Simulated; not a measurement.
# K2LiAlH6: single-point calculation

- system: K2LiAlH6 (10 atoms in the cell)
- method: DFT, r2SCAN, plane waves, PAW, spin-polarised

The structure derives from a Materials Project entry. Some settings of this run were made unusual or wrong on purpose.

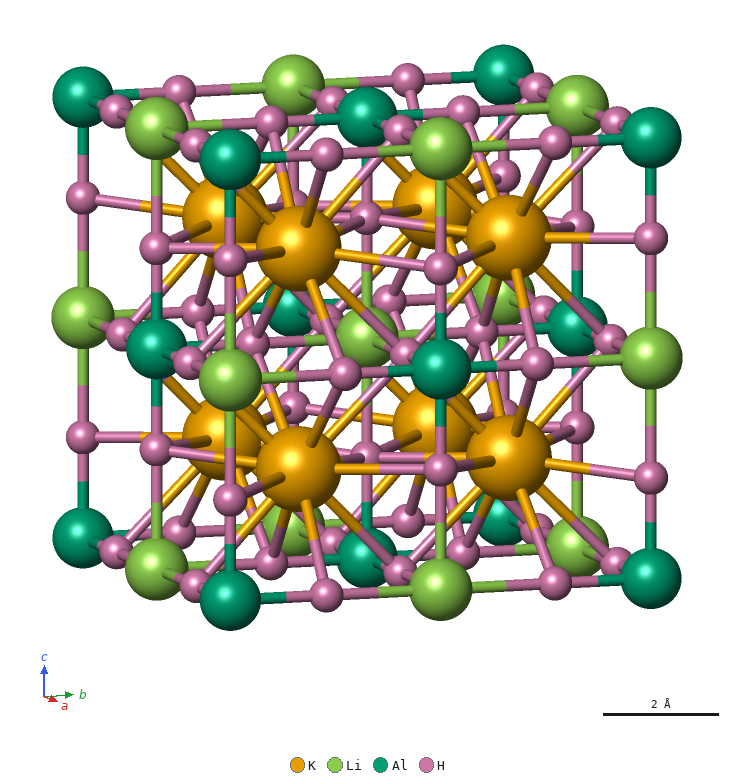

*The input geometry (ball-and-stick view of the cell 4 times as large as that of the calculation, set on its symmetry axes, seen slightly off an axis).*

Input
```yaml
crystal:
  lattice:
    - [0.0, 3.8876900116, 3.8876900116]
    - [3.8876900116, 0.0, 3.8876900116]
    - [3.8876900116, 3.8876900116, 0.0]
  atoms:
    - { symbol: K, position: [0.75, 0.75, 0.75] }
    - { symbol: K, position: [0.25, 0.25, 0.25] }
    - { symbol: Li, position: [0.5, 0.5, 0.5] }
    - { symbol: Al, position: [0.0, 0.0, 0.0] }
    - { symbol: H, position: [0.7718052979, 0.2281947021, 0.2281947021] }
    - { symbol: H, position: [0.7718052979, 0.2281947021, 0.7718052979] }
    - { symbol: H, position: [0.2281947021, 0.7718052979, 0.7718052979] }
    - { symbol: H, position: [0.2281947021, 0.7718052979, 0.2281947021] }
    - { symbol: H, position: [0.2281947021, 0.2281947021, 0.7718052979] }
    - { symbol: H, position: [0.7718052979, 0.7718052979, 0.2281947021] }
basis:
  ecutwfc: 500
kpoints:
  mp_grid: { grid: [6, 6, 6] }
hamiltonian:
  xc: r2scan
scf:
  occupations: { method: gaussian, width: 0.02 }
  max_iter: 60
output:
  forces: true
  eigenvalues: true
  stress: true
magnetization:
  spin_polarized: true
  initial_magnetization: 40
```

Hardware: 2 threads of Arm Neoverse V1, 24 GiB of memory available, shared host.

Launch command:
```bash
dft run input.yaml --threads 2 --pin off --max-ram 5120MiB --backend cpu --events-out ev --progress --plain --runs-dir out
```

Log
```
Engine: dft, aarch64-unknown-linux-gnu
Pseudopotentials: kind: paw
Pseudopotential: K, paw, valence charge 9, recommended cutoff 500 eV (meta_gga), K.paw
Pseudopotential: Li, paw, valence charge 3, recommended cutoff 500 eV (meta_gga), Li.paw
Pseudopotential: Al, paw, valence charge 3, recommended cutoff 500 eV (meta_gga), Al.paw
Pseudopotential: H, paw, valence charge 1, recommended cutoff 500 eV (meta_gga), H.paw
Functional definition: r2SCAN
  parameter k0 = 0.174
  parameter k1 = 0.065
  parameter a1 = 4.9479
  exchange = r2scan_x(k0 = k0, k1 = k1, a1 = a1)
  correlation = r2scan_c
Crystal: 10 atoms, lattice volume = 117.518 Å³
Basis set: ecut = 500 eV, 2975 PW (Γ), exchange–correlation on 180×180×180 points (64 copies of the dense FFT grid, shifted against one another)
Bands: 45, of which v1, the nominal top of the filled ones, is band 15 counted from 1 (14 counted from 0)
Symmetry: 48 space group operations
Space group: Fm-3m (ITA 225), of the structure as read, at distance tolerance 4.9e-5 Å
Magnetic group: BNS 225.116 (UNI 1618), of the structure as read, at distance tolerance 4.9e-5 Å
k-points: 16 of 216
Non-local potential: K, projectors of the file, l = 0: 3, l = 1: 2, l = 2: 2
Non-local potential: Li, projectors of the file, l = 0: 3, l = 1: 2, l = 2: 1
Non-local potential: Al, projectors of the file, l = 0: 2, l = 1: 2, l = 2: 1
Non-local potential: H, projectors of the file, l = 0: 2, l = 1: 1
PAW form: soft (Blöchl's): semilocal exchange-correlation on the pseudo side does not see the compensation charge
PAW frozen core: K, regenerated for the run's functional (the file was generated under x = pbe(κ = 0.804, μ = 0.2195149727645171), c = pbe(β = 0.06672455060314922))
PAW frozen core: Al, regenerated for the run's functional (the file was generated under x = pbe(κ = 0.804, μ = 0.2195149727645171), c = pbe(β = 0.06672455060314922))
PAW one-centre angular grid: K, 302 points (default); XC on 160 Gauss nodes
PAW one-centre angular grid: Li, 302 points (default); XC on 327 of its mesh's 2665 points in the sphere
PAW one-centre angular grid: Al, 302 points (default); XC on 160 Gauss nodes
PAW one-centre angular grid: H, 302 points (default); XC on 160 Gauss nodes
Initial density: superposition of atomic densities (chi_scale 0.1, normalization cell, long waves kept (reshape's long-wave potential 0.01 eV rms))
Starting moments: Σ|m| = 40 μB on 10 of 10 sites
Initial wavefunctions: pseudopotential atomic-orbital guess
Functional: x = r2scan, c = r2scan; τ floored in thin density (d = 2e-4 eV/Å³)
SCF iter   1: F=—  HF=-3894.796703 eV  |F-HF|=—  |Δ(HF+E_count)|=         —  Δρ=1.77e-1 (↑1.74e-1 ↓1.77e-1)  dr2=3.18e0  dr2_τ=1.21e0  dr2_m=3.23e1  M=0.324 μB ∫|m|=1.496 μB  β_m=0.30  ethr=3.10e-3  ⟨swp⟩=8.2  Hψ=7819  notcnv=0  defer=59
preconditioner: auto → none  [insulator: Δε(μ)=0.042 eV  Ē_g=19.242 eV  σ=0.020 eV  W_gap=0.66  n_scr=14 (ndim 8)  ℏωp=16.8 eV  f_vac=0.000  D(μ)=0.74/eV (n_scr^D=0)  ε∞_Penn≈1.8]
SCF iter   2: F=—  HF=-3911.349561 eV  |F-HF|=—  |Δ(HF+E_count)|=    1.66e1  Δρ=1.30e-1 (↑1.23e-1 ↓1.30e-1)  dr2=1.59e0  dr2_τ=4.75e-1  dr2_m=1.68e1  M=0.009 μB ∫|m|=0.952 μB  β_m=0.30  ethr=3.10e-3  ⟨swp⟩=3.0  Hψ=2996  notcnv=0  defer=383  κ⁻¹=1.0e0(r=1)
SCF iter   3: F=—  HF=-3921.459452 eV  |F-HF|=—  |Δ(HF+E_count)|=    1.01e1  Δρ=8.93e-2 (↑8.84e-2 ↓8.93e-2)  dr2=8.14e-2  dr2_τ=2.04e-1  dr2_m=8.48e0  M=0.000 μB ∫|m|=0.658 μB  β_m=0.30  ethr=3.10e-3  ⟨swp⟩=3.3  Hψ=2292  notcnv=0  defer=383  κ⁻¹=8.3e-3(r=2)
SCF iter   4: F=—  HF=-3925.688759 eV  |F-HF|=—  |Δ(HF+E_count)|=    4.23e0  Δρ=6.38e-2 (↑6.18e-2 ↓6.38e-2)  dr2=3.02e-2  dr2_τ=8.31e-2  dr2_m=4.24e0  M=0.000 μB ∫|m|=0.476 μB  β_m=0.30  ethr=2.71e-4  ⟨swp⟩=3.0  Hψ=3085  notcnv=0  defer=385  κ⁻¹=1.7e-3(r=3)
SCF iter   5: F=—  HF=-3927.773047 eV  |F-HF|=—  |Δ(HF+E_count)|=    2.08e0  Δρ=4.52e-2 (↑4.40e-2 ↓4.52e-2)  dr2=8.10e-3  dr2_τ=3.65e-2  dr2_m=2.14e0  M=0.000 μB ∫|m|=0.372 μB  β_m=0.30  ethr=1.01e-4  ⟨swp⟩=2.9  Hψ=2525  notcnv=0  defer=385  κ⁻¹=4.4e-4(r=4)
SCF iter   6: F=—  HF=-3928.786896 eV  |F-HF|=—  |Δ(HF+E_count)|=    1.01e0  Δρ=3.18e-2 (↑3.18e-2 ↓3.17e-2)  dr2=4.26e-4  dr2_τ=1.73e-2  dr2_m=1.09e0  M=0.000 μB ∫|m|=0.292 μB  β_m=0.30  ethr=2.70e-5  ⟨swp⟩=3.0  Hψ=2655  notcnv=0  defer=385
Mixer restart at iter 6: flushing history
spin-set hold released at iteration 6 (site moments contracting): the magnetisation degrees of freedom join the quasi-Newton model from the next iteration; the mixer history was flushed
SCF iter   7: F=—  HF=-3929.276418 eV  |F-HF|=—  |Δ(HF+E_count)|=   4.90e-1  Δρ=2.27e-2 (↑2.26e-2 ↓2.27e-2)  dr2=1.58e-4  dr2_τ=8.48e-3  dr2_m=5.51e-1  M=0.000 μB ∫|m|=0.227 μB  β_m=0.30  ethr=1.42e-6  ⟨swp⟩=2.8  Hψ=2328  notcnv=0  defer=385  κ⁻¹=1.0e0(r=1)
SCF iter   8: F=—  HF=-3929.786397 eV  |F-HF|=—  |Δ(HF+E_count)|=   5.10e-1  Δρ=1.01e-3 (↑7.92e-4 ↓1.01e-3)  dr2=1.88e-4  dr2_τ=3.79e-5  dr2_m=8.57e-4  M=0.000 μB ∫|m|=0.057 μB  β_m=0.30  ethr=5.26e-7  ⟨swp⟩=3.1  Hψ=3169  notcnv=0  defer=385  κ⁻¹=3.5e-4(r=2)
SCF iter   9: F=—  HF=-3929.788844 eV  |F-HF|=—  |Δ(HF+E_count)|=   2.45e-3  Δρ=6.64e-4 (↑5.75e-4 ↓6.64e-4)  dr2=3.34e-5  dr2_τ=1.74e-5  dr2_m=4.10e-4  M=0.000 μB ∫|m|=0.041 μB  β_m=0.30  ethr=5.26e-7  ⟨swp⟩=2.0  Hψ=1987  notcnv=0  defer=385  κ⁻¹=1.6e-4(r=3)
SCF iter  10: F=—  HF=-3929.790968 eV  |F-HF|=—  |Δ(HF+E_count)|=   2.12e-3  Δρ=2.35e-4 (↑2.35e-4 ↓1.83e-4)  dr2=1.10e-5  dr2_τ=1.64e-6  dr2_m=4.66e-5  M=0.000 μB ∫|m|=0.015 μB  β_m=0.30  ethr=1.11e-7  ⟨swp⟩=2.1  Hψ=2456  notcnv=0  defer=385  κ⁻¹=1.7e-5(r=4)
SCF iter  11: F=—  HF=-3929.791177 eV  |F-HF|=—  |Δ(HF+E_count)|=   2.09e-4  Δρ=7.79e-5 (↑7.79e-5 ↓5.49e-5)  dr2=1.80e-6  dr2_τ=1.01e-7  dr2_m=4.47e-6  M=0.000 μB ∫|m|=0.004 μB  β_m=0.30  ethr=3.67e-8  ⟨swp⟩=2.2  Hψ=1544  notcnv=0  defer=385  κ⁻¹=1.7e-6(r=5)
SCF iter  12: F=—  HF=-3929.791189 eV  |F-HF|=—  |Δ(HF+E_count)|=   1.17e-5  Δρ=3.80e-5 (↑3.80e-5 ↓3.42e-5)  dr2=2.54e-7  dr2_τ=2.82e-8  dr2_m=1.36e-6  M=0.000 μB ∫|m|=0.002 μB  β_m=0.30  ethr=6.00e-9  ⟨swp⟩=2.0  Hψ=1535  notcnv=0  defer=385  κ⁻¹=6.5e-7(r=6)
SCF iter  13: F=—  HF=-3929.791195 eV  |F-HF|=—  |Δ(HF+E_count)|=   5.82e-6  Δρ=1.38e-5 (↑1.27e-5 ↓1.38e-5)  dr2=4.76e-8  dr2_τ=5.35e-9  dr2_m=1.74e-7  M=0.000 μB ∫|m|=0.001 μB  β_m=0.30  ethr=3.33e-10  ⟨swp⟩=12.1  Hψ=7987  notcnv=0  κ⁻¹=4.4e-8(r=7)
SCF iter  14: F=—  HF=-3929.791196 eV  |F-HF|=—  |Δ(HF+E_count)|=   7.43e-7  Δρ=5.37e-6 (↑4.13e-6 ↓5.37e-6)  dr2=7.07e-9  dr2_τ=1.05e-9  dr2_m=2.28e-8  M=0.000 μB ∫|m|=0.000 μB  β_m=0.30  ethr=1.59e-10  ⟨swp⟩=5.0  Hψ=4863  notcnv=0  κ⁻¹=1.4e-8(r=8)
SCF iter  15: F=—  HF=-3929.791196 eV  |F-HF|=—  |Δ(HF+E_count)|=   8.52e-8  Δρ=1.93e-6 (↑1.25e-6 ↓1.93e-6)  dr2=1.29e-9  dr2_τ=1.43e-10  dr2_m=2.48e-9  M=0.000 μB ∫|m|=0.000 μB  β_m=0.30  ethr=2.36e-11  ⟨swp⟩=3.2  Hψ=2923  notcnv=0  κ⁻¹=2.1e-9(r=8)
SCF iter  16: F=—  HF=-3929.791196 eV  |F-HF|=—  |Δ(HF+E_count)|=   5.20e-9  Δρ=5.74e-7 (↑5.74e-7 ↓5.05e-7)  dr2=7.86e-11  dr2_τ=1.54e-11  dr2_m=2.87e-10  M=0.000 μB ∫|m|=0.000 μB  β_m=0.30  ethr=4.30e-12  ⟨swp⟩=3.0  Hψ=2304  notcnv=0  κ⁻¹=1.8e-7(r=8)
SCF iter  17: F=—  HF=-3929.791196 eV  |F-HF|=—  |Δ(HF+E_count)|=  8.14e-10  Δρ=2.61e-7 (↑2.61e-7 ↓2.17e-7)  dr2=1.92e-11  dr2_τ=2.78e-12  dr2_m=5.51e-11  M=0.000 μB ∫|m|=0.000 μB  β_m=0.30  ethr=1.00e-12  ⟨swp⟩=2.1  Hψ=2080  notcnv=0  κ⁻¹=1.5e-7(r=8)
SCF iter  18: F=-3929.791196 eV  HF=-3929.791196 eV  |F-HF|=5.46e-12  |Δ(HF+E_count)|=  2.57e-10  Δρ=4.24e-8 (↑4.24e-8 ↓4.13e-8)  dr2=1.44e-12  dr2_τ=4.40e-14  dr2_m=1.67e-12  M=0.000 μB ∫|m|=0.000 μB  ethr=1.00e-12  ⟨swp⟩=2.0  Hψ=2048  notcnv=0
SCF 1 converged in 18 iterations: F = -3929.791196 eV  dr2 = 1.44e-12
  greatest PAW one-centre occupation: 0.999 electrons in one spin orbital (limit 2), on the Li atom at site 2 (counted from 0), in its partial waves of l = 0
```

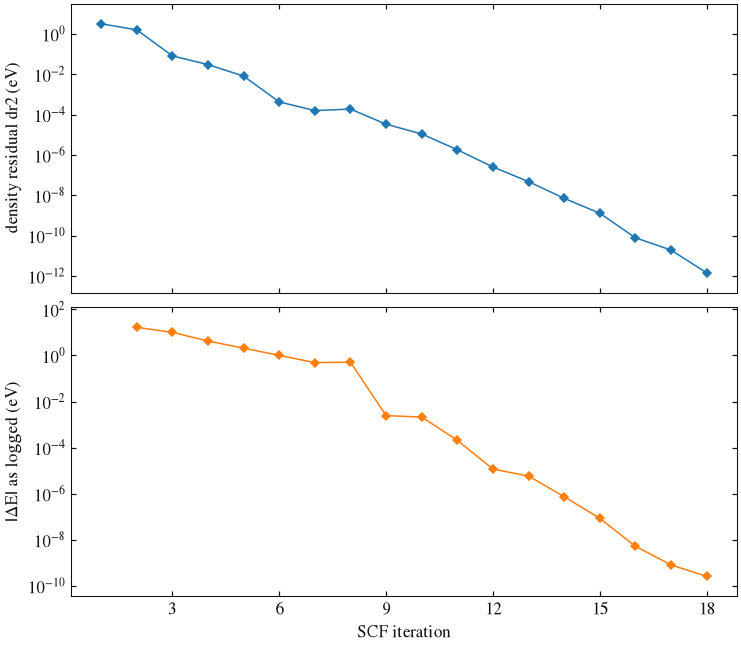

*Convergence of the self-consistent field: density residual dr2 and size of the energy change against the SCF iteration.*

The residual falls almost steadily, with no more than small rises.

```
WARN: the starting moments were not kept: the SCF closed with an absolute magnetisation of 2.4e-6 μB, where they sum to 40 μB in size (10 sites). That is at most 0.1 of that sum. Measured as dr2_m measures the in/out step, that magnetisation stands 4.2e-13 eV from none, at or under the dr2_threshold of 1.0e-7 eV: it is no larger than a step whose dr2_m would equal this threshold. The system may hold no moment; this SCF shows only that its start led to no more than that. To try another start: raise the starting moments (crystal.atoms[].spin, magnetization.per_species, magnetization.initial_magnetization, or on a non-collinear deck that types none of these the spinor_matrix: blocks that start its atoms; where the total moment is fixed, keep their sum and leave initial_magnetization as it is; typed ones take the place of any that the run laid by itself, positive ones on a crystal's lanthanoids without a Hubbard term where scf.initial_density.shell_occupations: [] is typed) or, if the notice of its spin-set hold's release reads "site moments contracting" or "site moments show no strong build", lengthen the hold (scf.mixing.spin_hold: { on: { confirm: 4 } }). Each may lead to a state that holds a moment. A second SCF, from the converged charge density, with the starting moments and any scf.initial_density.shell_occupations laid on it anew, would have followed, and was not run: the deck does not ask for one (magnetization.retry_lost_moments is false, the default). To let it run, set magnetization.retry_lost_moments: true and run the deck again, where that key's refused combinations let it; where memory then withholds it, that run's warning says so.
this state was not tested for a lower state beside it, because the mixer in use, unlike msr1, does not test its closes by its own steps (another_mixer; see scf.mixing.algorithm and scf.lower_state_search)
SCF converged after 18 iterations
Magnetization: 0.0000 μB (15.0000 up, 15.0000 down)
Absolute magnetization: 0.0000 μB (∫|ρ↑−ρ↓|, with the PAW one-centre terms)
Spin contamination: 0.0000 ħ² per cell (⟨S²⟩ above its minimum at these occupations)
Per-site moments (μB) at R_I (Å): [(-1.1151057955772271e-8, 1.1361220653908843), (-1.1151057986450084e-8, 1.1361220653908843), (6.584944456267052e-9, 0.8717731619402785), (-1.5685681990870864e-7, 0.7318989678447213), (8.969741005891133e-8, 0.7318989678447213), (8.969741003171555e-8, 0.7318989678447216), (8.969741006667824e-8, 0.7318989678447216), (8.969741003408887e-8, 0.7318989678447213), (8.969741008361339e-8, 0.7318989678447213), (8.969741009942281e-8, 0.7318989678447216)]
Free energy (F): -3929.791196 eV
Harris-Foulkes:  -3929.791196 eV  (|F-HF|=5.46e-12)
Internal energy: -3929.791196 eV  (E = F + TS)
E sigma→0 (E₀):  -3929.791196 eV
Fermi energy:    4.170437 eV
--- Per-component energies (eV) ---
  E_band       = -322.550320
  E_kinetic    = 640.329106
  E_local      = -1294.791698  (includes V_loc(G=0)·N_el)
  E_nonlocal   = 9.406242
  E_hartree    = 433.377634
  E_xc         = -372.688075
  E_vxc        = -497.705102  (∫ρ·V_xc dr)
  E_paw        = -2073.787264  (= ΣΔE_a)
  E_vpaw       = -73.713644  (= ΣTr[D̂ρ^β])
  E_aug_tail   = -0.003005  (compensation charges beyond the density's cutoff)
  E_vtau       = 27.172511  (kinetic-family band-sum trace: ∫τ·v_τ [+ j·A + Jᵃ·Aᵃ] dr)
  E_ewald      = -1271.181657
  E_core_change = -0.452478  (= ΣΔE_core)
  E_smearing   = -0.000000  (= −TS)
  E_closure    = -0.000000  (closes the sum)
  Σ components = -3929.791196   (vs F -3929.791196, Δ=0.00e0)
--- Forces (eV/Å), atoms counted from 1 ---
  atom   1  K     -0.00000000     0.00000000     0.00000000
  atom   2  K     -0.00000000     0.00000000     0.00000000
  atom   3  Li     0.00000000    -0.00000000     0.00000000
  atom   4  Al    -0.00000000     0.00000000    -0.00000000
  atom   5  H     -0.00022022    -0.00000000     0.00000000
  atom   6  H     -0.00000000     0.00022022     0.00000000
  atom   7  H      0.00022022     0.00000000     0.00000000
  atom   8  H      0.00000000    -0.00022022     0.00000000
  atom   9  H      0.00000000     0.00000000    -0.00022022
  atom  10  H     -0.00000000    -0.00000000     0.00022022
  max |Σ_I F_I| component: 1.04e-17 eV/Å
--- Stress (GPa, compression-positive) ---
       -0.000797       0.000000       0.000000
       -0.000000      -0.000797       0.000000
        0.000000      -0.000000      -0.000797
  P = ⅓ Tr σ = -0.0008 GPa (-0.008 kbar)
--- Band table (eV; the first three rows and the last of 32) ---
  k-point 0 ↑: bands = ["-43.9826", "-27.4867", "-27.4359", "-10.3320", "-10.3320", "-10.3320", "-10.1571", "-10.1571", "-10.1571", "-4.1356", "-0.1963", "-0.1963", "-0.1963", "2.1396", "2.1396", "5.7122", "8.7740", "8.7740", "8.7740", "9.3461", "9.3461", "9.3461", "11.5363", "11.5363", "12.7617", "12.7617", "12.7617", "13.9647", "13.9647", "13.9647", "14.2277", "14.2277", "14.9834", "15.7377", "18.1693", "18.1693", "18.1693", "19.2989", "19.4739", "19.4739", "19.4739", "20.5836", "20.5836", "20.5836", "20.9123"]
  k-point 1 ↑: bands = ["-43.9826", "-27.4831", "-27.4391", "-10.3338", "-10.3234", "-10.3234", "-10.1877", "-10.1719", "-10.1719", "-3.9780", "-0.3952", "-0.0933", "-0.0933", "2.0106", "2.0106", "6.0953", "8.3608", "9.0478", "9.1645", "9.1645", "9.3334", "9.3334", "11.2903", "11.2903", "12.6232", "12.6232", "13.1400", "13.7845", "13.7845", "14.0962", "14.3354", "14.3354", "15.1315", "16.5350", "17.6271", "18.0136", "18.0136", "18.3750", "18.4969", "18.4969", "19.1289", "19.8942", "19.8942", "20.0656", "21.8738"]
  k-point 2 ↑: bands = ["-43.9826", "-27.4734", "-27.4480", "-10.3328", "-10.2976", "-10.2976", "-10.2516", "-10.2099", "-10.2099", "-3.6198", "-0.8043", "0.1537", "0.1537", "1.7220", "1.7220", "6.5946", "7.7535", "9.2562", "9.3698", "9.3698", "10.0923", "10.0923", "10.7241", "10.7241", "12.8014", "12.8014", "13.1916", "13.1916", "13.2160", "13.6534", "14.2235", "14.2235", "14.5439", "16.6804", "16.6804", "17.6949", "17.7330", "17.7330", "18.4909", "18.7281", "18.9744", "20.1268", "21.2203", "21.2203", "21.6947"]
  k-point 15 ↓: bands = ["-43.9825", "-27.4644", "-27.4560", "-10.4817", "-10.4264", "-10.3387", "-10.1999", "-10.1219", "-10.1090", "-3.1496", "-0.5765", "-0.1736", "-0.1487", "1.0686", "2.1688", "7.5362", "8.6446", "8.6838", "8.8344", "9.3363", "9.6369", "10.4919", "11.1008", "11.8577", "11.9138", "11.9605", "12.1594", "13.5001", "13.5972", "13.7429", "14.0053", "15.2016", "15.2273", "15.3773", "15.5661", "15.6549", "16.7620", "17.1460", "18.0051", "19.3317", "19.7169", "19.9336", "20.6111", "21.0876", "22.6043"]
```

Outcome

- outcome: converged
- space group (tolerance 0.01 Å): Fm-3m (225)
- electrons treated: 30
- free energy: −3929.7912 eV
- Fermi energy: 4.170 eV
- gap on the k-point mesh: 3.08 eV
- net moment of the cell: 0.00 μB
- integrated absolute moment: 0.00 μB
- pressure: 0.00 GPa
- largest force (length of the vector): under 0.001 eV/Å
- wall time: 22 s (CPU time 43 s)
- peak memory: 0.87 GiB

Remarks

The input was spoiled on purpose: a spin that needn't suit the system (`magnetization`). It hardly changed the energy here: the run converged to that of the sound run within 1 meV per atom. The program warns: starting moments were lost or changed; no lower state was ruled out.
